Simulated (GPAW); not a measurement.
# Ru (P6_3/mmc) in GPAW: single point with PBE+U

Aim: the single point of Ru with PBE+U.

All numbers are computed with GPAW 26.7.0; they aren't measurements. Logs are shortened: lines on timing, memory, paths and dates and some standing lists are left out, and cuts for length are marked. The log counts tension as positive stress, the text compression.

## (1) Starting point

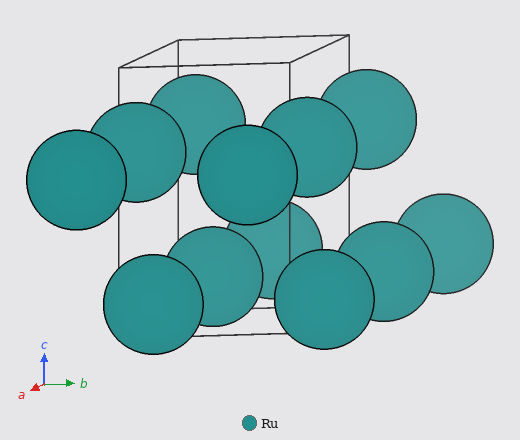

The structure, seen slightly off an axis (ruthenium teal).

## (2) Single point, PBE+U

File run.py:

```python
from ase.dft.bandgap import bandgap
from ase.io import read, write
from ase.units import GPa
from gpaw import GPAW, PW

atoms = read('Ru.xyz')

calc = GPAW(mode=PW(600),
            xc='PBE',
            kpts={'size': (11, 11, 6), 'gamma': True},
            occupations={'name': 'fermi-dirac', 'width': 0.05},
            setups={'Ru': ':d,8.0'},
            nbands=29,
            convergence={'density': 1e-05, 'energy': 1e-05},
            maxiter=150,
            txt='gpaw.txt')
atoms.calc = calc
energy = atoms.get_potential_energy()
forces = atoms.get_forces()
stress = atoms.get_stress()
calc.write('gs.gpw')
write('result.traj', atoms)
print(f'Energy: {energy:.6f} eV')
print('Forces (eV/A):')
print(forces.round(4))
print('Stress (GPa):', (stress / GPa).round(3))
print('Fermi level:', round(calc.get_fermi_level(), 4), 'eV')
print(f'Gap: {bandgap(calc)[0]:.4f} eV, direct: {bandgap(calc, direct=True)[0]:.4f} eV')
```

File Ru.xyz:

```xyz
2
Lattice="2.7058000000 0.0000000000 0.0000000000 -1.3529000000 2.3432915376 0.0000000000 0.0000000000 0.0000000000 4.2819000000" Properties=species:S:1:pos:R:3 pbc="T T T"
Ru     1.3529000001      0.7810971791      3.2114250000
Ru    -0.0000000001      1.5621943585      1.0704750000
```

Potentials or basis: GPAW PAW data sets (gpaw-data 1.2.1), pw.

Command:

```console
> OMP_NUM_THREADS=1 python run.py
```

gpaw.txt:

```text
__  _  _
 | _ |_)|_||  |
 |__||  | ||/\| - 26.7.0

Input parameters:
  mode=PW(ecut=600.0),
  convergence={'density': 1e-05, 'energy': 1e-05},
  kpts=MonkhorstPack(size=(11, 11, 6), gamma=True),
  maxiter=150,
  nbands=29,
  occupations=Occupations(name='fermi-dirac', width=0.05),
  setups={'Ru': ':d,8.0'},
  xc=XC(name='PBE')

Diagonalizing LCAO Hamiltonian
Converting LCAO to pw mode

          Ru

        Ru

Atoms  # Å, Bohr magnetons
|   | symbol |         x |        y |        z |    initial magnetic moments |
|---|--------|-----------|----------|----------|-----------------------------|
| 0 |     Ru |  1.352900 | 0.781097 | 3.211425 | ( 0.0000,  0.0000,  0.0000) |
| 1 |     Ru | -0.000000 | 1.562194 | 1.070475 | ( 0.0000,  0.0000,  0.0000) |

Unit cell  # Å
| periodic |         x |        y |        z |  lengths |     angles |
|----------|-----------|----------|----------|----------|------------|
|      yes |  2.705800 | 0.000000 | 0.000000 | 2.705800 |  90.000000 |
|      yes | -1.352900 | 2.343292 | 0.000000 | 2.705800 |  90.000000 |
|      yes |  0.000000 | 0.000000 | 4.281900 | 4.281900 | 120.000000 |

Number of symmetries: 12
Symmetry operations  # r_c * U_cc + t_c -> r_c
|    | kind |            matrix            |
|----|------|------------------------------|
|  0 |  σ   |  1, 1, 0,  0,-1, 0,  0, 0, 1 |
|  1 |  S6  |  1, 1, 0, -1, 0, 0,  0, 0,-1 |
|  2 |  E   |  1, 0, 0,  0, 1, 0,  0, 0, 1 |
|  3 |  C2  |  1, 0, 0, -1,-1, 0,  0, 0,-1 |
|  4 |  C2  |  0, 1, 0,  1, 0, 0,  0, 0,-1 |
|  5 |  C3  |  0, 1, 0, -1,-1, 0,  0, 0, 1 |
|  6 |  S6  |  0,-1, 0,  1, 1, 0,  0, 0,-1 |
|  7 |  σ   |  0,-1, 0, -1, 0, 0,  0, 0, 1 |
|  8 |  σ   | -1, 0, 0,  1, 1, 0,  0, 0, 1 |
|  9 |  i   | -1, 0, 0,  0,-1, 0,  0, 0,-1 |
| 10 |  C3  | -1,-1, 0,  1, 0, 0,  0, 0, 1 |
| 11 |  C2  | -1,-1, 0,  0, 1, 0,  0, 0,-1 |

BZ-sampling:
  Number of BZ points: 726
  Number of IBZ points: 84

  Monkhorst-Pack size: [11, 11, 6]
  Monkhorst-Pack shift: [0.0, 0.0, 0.08333333333333333]

K-points  # in reciprocal-cell coordinates
|     |                                coordinates |     weight |
|-----|--------------------------------------------|------------|
|   0 | (  0.00000000,   0.00000000,   0.00000000) | 0.00137741 |
|   1 | (  0.00000000,   0.00000000,   0.16666667) | 0.00275482 |
|   2 | (  0.00000000,   0.00000000,   0.33333333) | 0.00275482 |
|   3 | (  0.00000000,   0.00000000,   0.50000000) | 0.00137741 |
|   4 | (  0.09090909,   0.00000000,  -0.33333333) | 0.00826446 |
|   5 | (  0.09090909,   0.00000000,  -0.16666667) | 0.00826446 |
|   6 | (  0.09090909,   0.00000000,   0.00000000) | 0.00826446 |
|   7 | (  0.09090909,   0.00000000,   0.16666667) | 0.00826446 |
|   8 | (  0.09090909,   0.00000000,   0.33333333) | 0.00826446 |
|   9 | (  0.09090909,   0.00000000,   0.50000000) | 0.00826446 |
| ... |                                            |            |
|  83 | (  0.45454545,   0.45454545,   0.50000000) | 0.00826446 |

Plane wave coefficients: 935
Cutoff: 600.0 eV

Spin-components: 1 (collinear spins)
Bands:           29
Projectors:      12
Spin-degeneracy: 2
Datatype:        complex128

Parallelization:
  kpt:    1
  domain: 1
  band:   1

Density:
  Valence electrons: 32.0
  Components: 1
  Grid points: [16 16 25]
  Charge: 0.0  # |e|

Potential:
  Grid points: [16 16 25]

species:
  Ru:
    name:    Ruthenium
    Z:       44.0
    valence: 16
    core:    28
    charge:  0.0  # [|e|]
    Hubbard: {U: 8.0,  # eV
              l: 2,
              scale: True}
    compensation charges:
      type: gauss
      rc: 0.39  # [Å]
      lmax: 2
    cutoffs:
      filter: 2.16  # [Å]
      core: 1.30  # [Å]
    projectors
    | kind |    occ | energy [eV] | rcut [Å] |
    |------|--------|-------------|----------|
    |   4s |  2.000 |     -76.316 |    1.281 |
    |   5s |  1.000 |      -4.236 |    1.281 |
    |   4p |  6.000 |     -46.423 |    1.286 |
    |   5p |  0.000 |      -0.913 |    1.286 |
    |   4d |  7.000 |      -5.203 |    1.254 |
    |    d |        |      22.008 |    1.254 |

    Using partial waves for Ru as LCAO basis

Reference energy: -246490.249966  # eV

eigensolver:
  PPCG
  Converge bands: occupied
  niter=2

density mixing:
  MSR1-Mixer
  Pratt-step length: 0.05
  Maximum mixing coefficient: 0.75
  Old densities: 10
  SVD Regularization: 0.005
  Good broyden scale: 1.0
  Trust region scale: 1.0
  Backstep threshold: 4.0
  History deletion threshold: 6.0
  Fourier metric: weight=20.0, sigma=0.015

occupation numbers:
  Fermi-Dirac:
    width: 0.0500  # eV

poisson solver:
  ecut: 4800.0  # eV

xc functional:
  name: PBE with 2 nearest neighbor stencil

convergence criteria:
- Maximum integral of absolute [dens]ity change: 1e-05 electrons / valence electron
- Maximum [total energy] change in last 3 cyles: 1e-05 eV / valence electron
- Maximum integral of absolute [eigenst]ate change: 4e-08 eV^2 / valence electron
maximum number of iterations: 150

SCF iterations
|iter     | |      energy | eigst |  dens |
|---------|-|-------------|-------|-------|
|iter:   1| |   -2.916653 | +0.09 |       |
|iter:   2| |   -2.773644 | -2.87 | -1.29 |
|iter:   3| |   -2.275041 | -2.06 | -1.34 |
|iter:   4| |   -2.294262 | -3.99 | -2.32 |
|iter:   5| |   -2.313842 | -3.66 | -2.57 |
|iter:   6| |   -2.324821 | -4.74 | -2.85 |
|iter:   7| |   -2.380017 | -3.57 | -2.87 |
|iter:   8| |   -2.868907 | -2.54 | -2.65 |
|iter:   9| |   -2.990618 | -3.92 | -1.99 |
|iter:  10| |   -2.305620 | -2.08 | -2.01 |
[... 103 further cycles ...]
|iter: 114| |   -2.255035 | -4.09 | -3.41 |
|iter: 115| |   -2.257298 | -4.31 | -3.15 |
|iter: 116| |   -2.255541 | -4.20 | -3.49 |
|iter: 117| |   -2.256338 | -4.66 | -3.30 |
|iter: 118| |   -2.256123 | -5.27 | -3.42 |
|iter: 119| |   -2.256182c| -5.45 | -4.19 |
|iter: 120| |   -2.256127c| -6.09 | -4.05 |
|iter: 121| |   -2.256133c| -6.62 | -4.37 |
|iter: 122| |   -2.256135c| -7.31 | -5.32c|
|iter: 123| |   -2.256136c| -7.60c| -5.80c|

Converged in 123 steps
Energy contributions relative to reference atoms: (reference = -246490.249966)

Energy contributions:
  Kinetic:          22.613108
  Coulomb:         -23.173758
  Zero:             -1.189592
  External:          0.000000
  Xc:               -0.496484
  Entropy:          -0.018821
  Spinorbit:         0.000000
  ----------------------------
  Free energy:      -2.265546
  Extrapolated:     -2.256136

dipole moment: (0.000000, 0.000000, 0.000001)  # |e|*Ang

Fermi level: 12.117
Eigenvalues  # (at kpt = [0.000, 0.000, 0.000])
| band index |      eig [eV] | occ [0-2] |
|------------|---------------|-----------|
|          0 |       -58.762 |     2.000 |
|        ... |               |           |
|          9 |         5.986 |     2.000 |
|         10 |         8.844 |     2.000 |
|         11 |         8.844 |     2.000 |
|         12 |         9.175 |     2.000 |
|         13 |         9.488 |     2.000 |
|         14 |         9.488 |     2.000 |
[... 8 lines left out ...]
|         23 |        31.895 |     0.000 |
|         24 |        36.560 |     0.000 |
|        ... |               |           |
|         28 |        38.242 |     0.000 |

No gap
No difference between direct/indirect transitions

Forces  # eV/Ang
|        x |        y |        z |
|----------|----------|----------|
|  0.00000 | -0.00000 | -0.00015 |  # Ru   0
| -0.00000 |  0.00000 |  0.00015 |  # Ru   1

Stress tensor  # eV/Ang^3
|         x |         y |         z |
|-----------|-----------|-----------|
|  0.071251 | -0.000000 |  0.000000 |
| -0.000000 |  0.071251 | -0.000000 |
|  0.000000 | -0.000000 |  0.078559 |

# Writing to gs.gpw (mode='')
```

Run time: 2.5 min. Hardware: 1 thread of AMD EPYC 9R45 (Zen 5), shared host; peak memory 0.18 GiB.

Results:

```yaml
Free_energy: -2.2655 eV
Pressure: -11.8 GPa
Band_gap_on_the_k_mesh: none (metal or under the smearing width)
```

Levels at points of the mesh, in eV from the Fermi level:
```csv
k point,band 13,band 14,band 15,band 16,band 17,band 18,band 19,band 20
"(0.00, 0.00, 0.00)",-2.94,-2.63,-2.63,-0.84,-0.84,1.76,1.76,2.54
"(0.00, 0.00, 0.50)",-3.29,-3.29,-2.47,-2.47,0.92,0.92,0.92,0.92
```

Caveat: U without spin polarisation on a metal has little footing; the U is typed as a test and isn't derived for this compound.
